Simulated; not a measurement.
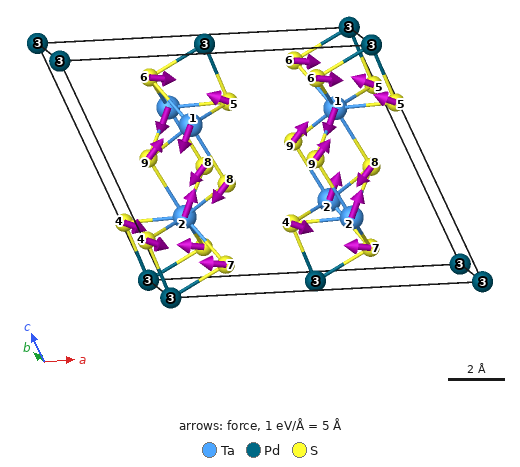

Starting geometry of solid Ta₂PdS₆ (built on the measured structure type) with the computed forces as purple arrows. The picture is a ball-and-stick view of the conventional cell (2 times the calculation's cell), seen from a free direction. Lengths and directions refer to the drawn axes.

Method: DFT, r2SCAN+rVV10, plane waves, PAW.

The input:
```yaml
crystal:
  lattice:
    - [5.7994290525, -1.622778323, 0.0397807295]
    - [5.7994290525, 1.622778323, 0.0397807295]
    - [-4.1912532914, 0.0, 8.9002619566]
  atoms:
    - { symbol: Ta, position: [0.3157168447, 0.3157168447, 0.7078895846] }
    - { symbol: Ta, position: [0.6842831553, 0.6842831553, 0.2921104154] }
    - { symbol: Pd, position: [0.0, 0.0, 0.0] }
    - { symbol: S, position: [0.0086618955, 0.0086618955, 0.2423367778] }
    - { symbol: S, position: [0.9913381045, 0.9913381045, 0.7576632222] }
    - { symbol: S, position: [0.7786769044, 0.7786769044, 0.8747802318] }
    - { symbol: S, position: [0.2213230956, 0.2213230956, 0.1252197682] }
    - { symbol: S, position: [0.3429551774, 0.3429551774, 0.4591627601] }
    - { symbol: S, position: [0.6570448226, 0.6570448226, 0.5408372399] }
kpoints:
  mp_grid: { grid: [8, 8, 4] }
hamiltonian:
  xc: r2scan
  dispersion: rvv10
scf:
  occupations: { method: fermi_dirac, width: 0.02 }
relax:
  f_tol: 0.005
  cell: {}
output:
  write_density: true
  write_potential: true
  elf: true
  volumetric_format: npy
```

Run as
```bash
dft run input.yaml --threads 4 --pin off --max-ram 7372MiB --backend cpu --events-out ev --progress --plain --runs-dir out
```

> What follows when this structure is relaxed?

It isn't relaxed: the largest force vector, on Ta atoms, is 0.22 eV/Å. The final displacements follow the starting forces only in part (cosine between the two patterns 0.81). After 4 accepted moves (6 points after the start) the energy has fallen by 5.8 meV per atom. The largest force component goes from 0.21 to 0.0015 eV/Å. The pressure goes from 1.31 to 0.00 GPa. The line search rejected the trial step at point 1 of the run, counted from 0. The SCF was repeated once at an unchanged geometry on a basis and grid sized afresh for the cell, which shifted the energy by 0.3 meV per atom at most. The largest moves relative to the cell, 0.063 Å, are those of S6 and S7. S6 goes along [2 0 −1]. By element the largest moves are S 0.063 Å, Ta 0.018 Å. Pd stays in place. The volume changes by +4.4 %, with a 11.599 → 11.884 Å (+2.5 %), b 3.246 → 3.281 Å (+1.1 %), c 9.838 → 9.985 Å (+1.5 %), β 114.8° → 115.7°. Among the contacts that change: Ta1–Ta1 3.246 → 3.281 Å, Ta1–S6 2.471 → 2.481 Å, Ta1–S8 2.595 → 2.604 Å, Ta1–S5 2.487 → 2.494 Å. The space group stays C2/m (No. 12). Cost: 2.9 min on 4 threads of Arm Neoverse V2, on a shared host, peak memory 2.1 GiB.
